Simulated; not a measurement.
# AlCo: 5 runs along one coordinate

System: AlCo (P4/mmm, 2 atoms in the cell).
Method: DFT PBEsol, scalar-relativistic, plane waves, PAW, no spin polarisation.

The 5 runs differ only in the geometry, by a strain of the cell at fixed fractional positions. Against run 3, the strain is εxx = η and εyy = η. The structure derives from a Materials Project entry.

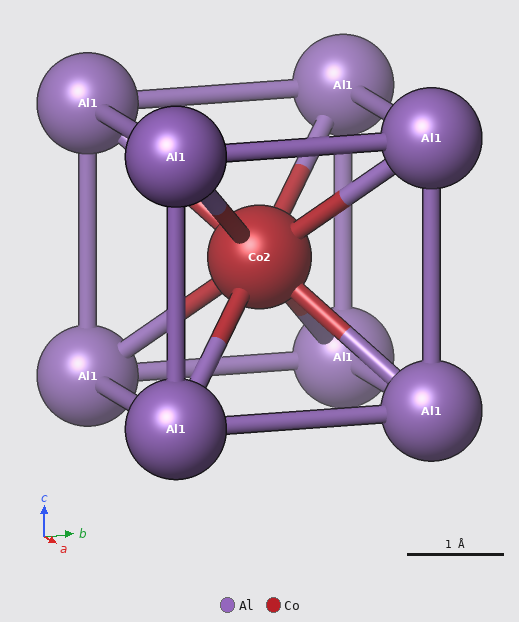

Figure 1. The structure of run 3 (ball-and-stick view of the cell of the calculation, seen slightly off an axis; atoms are numbered from 1 in the order of the input).

**Input of run 3**
```yaml
crystal:
  lattice:
    - [2.81940321, 0.0, 0.0]
    - [0.0, 2.81940321, 0.0]
    - [0.0, 0.0, 2.9039853063]
  atoms:
    - { symbol: Al, position: [0.0, 0.0, 0.0] }
    - { symbol: Co, position: [0.5, 0.5, 0.5] }
basis:
  ecutwfc: 420
kpoints:
  mp_grid: { grid: [16, 16, 16] }
hamiltonian:
  xc: pbesol
scf:
  occupations: { method: gaussian, width: 0.15 }
output:
  forces: true
  stress: true
  eigenvalues: true
```

Command:
```bash
dft run input.yaml --threads 1 --pin off --max-ram 2560MiB --backend cpu --events-out ev --progress --plain --runs-dir out
```

Lattice vectors (Å) and fractional positions of run 3:
```
   2.819403    0.000000    0.000000
   0.000000    2.819403    0.000000
   0.000000    0.000000    2.903985
Al  0.000000  0.000000  0.000000
Co  0.500000  0.500000  0.500000
```

Run 4 differs from it as follows:
```diff
-    - [2.81940321, 0.0, 0.0]
-    - [0.0, 2.81940321, 0.0]
+    - [2.8616942581, 0.0, 0.0]
+    - [0.0, 2.8616942581, 0.0]
```

**Results, with one run withheld**

```tsv
run	strain parameter η (%)	free energy per atom, from the lowest run given (meV)	pressure (GPa)
1	−3.0000	14.45	7.81
2	−1.5000	0.00	1.13
3	0.0000	0.39	−4.62
4	1.5000	?	?
5	3.0000	39.07	−13.71
```

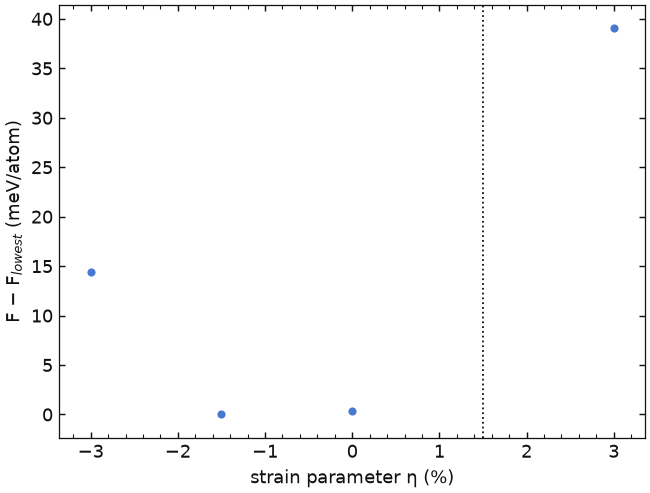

Figure 2. Free energy per atom of the runs given; the dotted line marks run 4.

What should run 4 give?

A quadratic polynomial in the coordinate, fitted to the 4 runs given, misses them by at most 0.48 meV per atom. With x = η + 0.3750, it reads F = −1.1082 + 1.9209 x + 2.9634 x² (meV per atom). At run 4 it gives 12.91 meV per atom, and the run itself gives 13.92. The fit has its minimum at η = −0.6991 %. So low a polynomial doesn't follow these energies more closely.

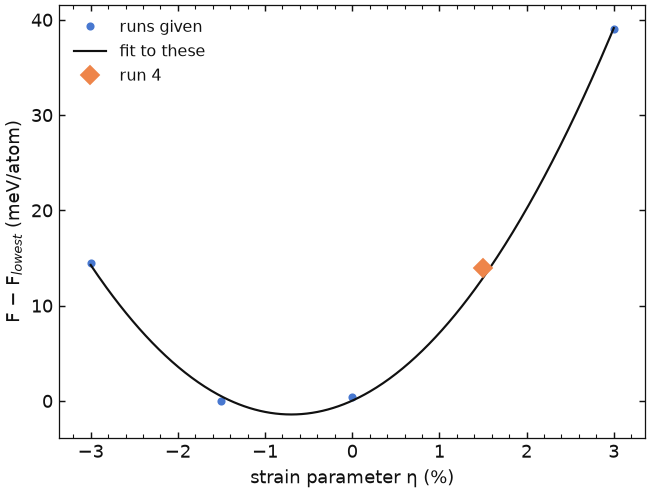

Figure 3. The fit and the withheld run.

**Output, shortened to warnings, some set-up lines, iterations and results (run 4)**
```
Basis set: ecut = 420 eV, 461 PW (Γ), exchange–correlation on 40×40×40 points (8 copies of the dense FFT grid, shifted against one another)
Symmetry: 16 space group operations
k-points: 405 of 4096
Initial density: superposition of atomic densities (neutral atoms: chi_scale 0, normalization atom), corrected by the library's trained network
[...]
SCF iter   1: F=—  HF=-5618.745873 eV  |F-HF|=—  |Δ(HF+E_count)|=         —  Δρ=2.46e-2  dr2=8.79e-2  ethr=1.77e-3  ⟨swp⟩=4.1  Hψ=25974  notcnv=0
SCF iter   2: F=—  HF=-5618.737855 eV  |F-HF|=—  |Δ(HF+E_count)|=   8.02e-3  Δρ=1.06e-2  dr2=1.84e-2  ethr=4.39e-4  ⟨swp⟩=1.5  Hψ=9155  notcnv=0  defer=5
SCF iter   3: F=—  HF=-5618.735996 eV  |F-HF|=—  |Δ(HF+E_count)|=   1.86e-3  Δρ=1.38e-3  dr2=3.23e-4  ethr=9.20e-5  ⟨swp⟩=1.0  Hψ=5683  notcnv=0  defer=5
SCF iter   4: F=—  HF=-5618.735982 eV  |F-HF|=—  |Δ(HF+E_count)|=   1.35e-5  Δρ=2.23e-4  dr2=3.63e-6  ethr=1.61e-6  ⟨swp⟩=2.1  Hψ=6558  notcnv=0  defer=5
SCF iter   5: F=—  HF=-5618.735936 eV  |F-HF|=—  |Δ(HF+E_count)|=   4.61e-5  Δρ=2.97e-5  dr2=4.88e-8  ethr=1.82e-8  ⟨swp⟩=2.4  Hψ=8049  notcnv=0  defer=5
SCF iter   6: F=-5618.735936 eV  HF=-5618.735936 eV  |F-HF|=7.52e-9  |Δ(HF+E_count)|=   2.06e-8  Δρ=8.13e-6  dr2=7.98e-9  ethr=2.44e-10  ⟨swp⟩=2.2  Hψ=19316  notcnv=0
SCF 1 converged in 6 iterations: F = -5618.735936 eV  dr2 = 7.98e-9
SCF converged after 6 iterations
Free energy (F): -5618.735936 eV
Harris-Foulkes:  -5618.735936 eV  (|F-HF|=7.52e-9)
Internal energy: -5618.725329 eV  (E = F + TS)
E sigma→0 (E₀):  -5618.730632 eV
Entropy (-TS):   -0.010607 eV (-5.303 meV/atom)
Fermi energy:    13.870961 eV
--- Per-component energies (eV) ---
  E_band       = -292.907243
  E_kinetic    = 482.174489
  E_local      = -3706.361420  (includes V_loc(G=0)·N_el)
  E_nonlocal   = 468.374124
  E_hartree    = 1597.012062
  E_xc         = -198.596556
  E_vxc        = -235.556992  (∫ρ·V_xc dr)
  E_paw        = -1939.968965  (= ΣΔE_a)
  E_vpaw       = -495.568469  (= ΣTr[D̂ρ^β])
  E_aug_tail   = 0.000048  (compensation charges beyond the density's cutoff)
  E_ewald      = -2321.566670
  E_core_change = 0.207558  (= ΣΔE_core)
  E_smearing   = -0.010607  (= −TS)
  E_closure    = -0.000000  (closes the sum)
  Σ components = -5618.735936   (vs F -5618.735936, Δ=0.00e0)
--- Forces (eV/Å), atoms counted from 1 ---
  atom   1  Al    -0.00000000     0.00000000     0.00000000
  atom   2  Co     0.00000000    -0.00000000     0.00000000
  max |Σ_I F_I| component: 1.64e-28 eV/Å
--- Stress (GPa, compression-positive) ---
       -8.922830       0.000000       0.000000
        0.000000      -8.922830       0.000000
        0.000000       0.000000     -10.752275
  P = ⅓ Tr σ = -9.5326 GPa (-95.326 kbar)
```

Notes: The run has no spin polarisation, so a magnetic state may lie lower.

Run times: 5 timed runs behind this (PBEsol single point; inputs of 2 atoms) took 1.9 to 7.6 s of wall time each (median 5.7 s), on one thread of virtual AMD Turin (Zen 5). The hosts were shared, and the program was a development build.
